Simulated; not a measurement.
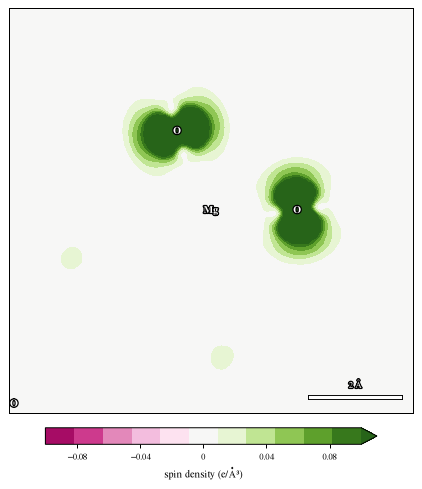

*Mg on a silicon site in SiO2 (48-site supercell, relaxed). Spin density (up less down): a map on a plane through the defect site (centre) and two of its neighbours; periodic copies of the defect may show near the edges.*

Host space group P4_32_12; k mesh 2×2×2, Gaussian smearing of 0.05 eV; spin-polarised. The defect started at one place with small seeded moments; other sites and spin states weren't tried.

Method: DFT PBE, scalar-relativistic, plane waves, PAW.

In a PAW calculation such maps are meaningful between the atoms, not at the nuclei.

How large is the moment, and where does it sit?

Answer. The supercell carries 2.0 μB.
- The unpaired spin is localised: about 85 % of it stands above the even share that like atoms far from the site hold, and about 75 % lies on the five atoms within 2.0 Å of the site, out of 48. The largest shares are on two O atoms 1.9 Å from the site (40 % together) and two O atoms 1.9 Å from the site (30 % together).
- Shares are sums over atomic cells sized by the Bader volumes.
- Semilocal functionals spread out holes in oxides and halides, where they can trap themselves on one or two anions.

Time and hardware: 3 timed runs behind this (inputs of 48 atoms) needed 7.2 s to 5.9 min of wall time each, on 4 threads of Arm Neoverse V1. Launch command: `dft run input.yaml --threads 4 --pin off --max-ram 10240MiB --backend cpu --events-out ev --progress --plain --runs-dir out`. The hosts were shared with other jobs. The program was a development build.
